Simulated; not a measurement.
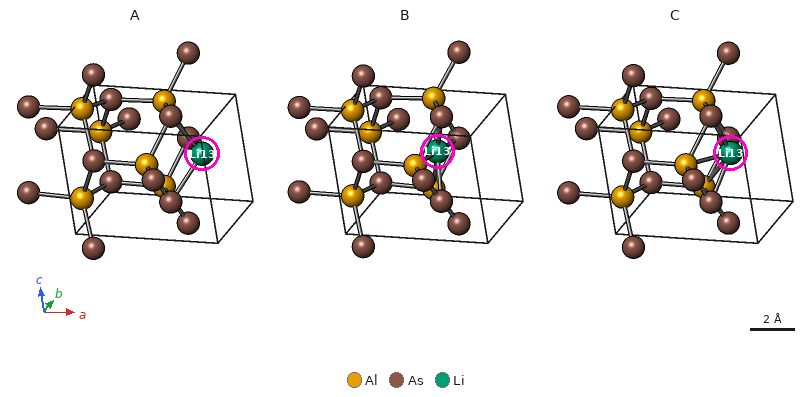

3 geometries from a converged minimum-energy path of a defect cell of composition LiAl6As6 (cell charge +1) (13 atoms in the cell), shuffled. Style: ball-and-stick. Shown: the simulation cell (origin moved), slightly off an axis. The moving atom is ringed, with any periodic copies. Bonds to atoms that aren't drawn are left out.

Method: DFT PBE, scalar-relativistic, plane waves, PAW. Run with plane-wave cutoff 420 eV; k-point mesh 2 × 3 × 3; Gaussian smearing 0.02 eV; 5 movable images; climbing image.

Which of them lies highest in energy?

Answer. B. In order along the path, whose images run from 0 to 6: A (image 0, 0.00 eV), C (image 1, +0.15 eV), B (image 3, +0.70 eV). The Li atom travels furthest, 3.32 Å from end to end, along −a, on a straight line. At the highest image its nearest neighbour (As) is 2.35 Å away, against 2.63 Å at the start, and the surrounding atoms stand up to 0.10 Å off the mean of their end positions.

Limits of the set-up: the periodic images lie only 6.6 Å apart, so the values are limited by the cell's size; the cell is charged, on a uniform background, and energies carry no finite-size correction.

Timing: a run of the PBE path search behind this (13 atoms in its input) took 96 s of wall time on 4 threads of Arm Neoverse V2, with a peak memory of 1.5 GiB. Command: `dft run input.yaml --threads 4 --pin off --max-ram 8192MiB --backend cpu --events-out ev --progress --plain --runs-dir out`. The host was shared with other jobs. The program was a development build.
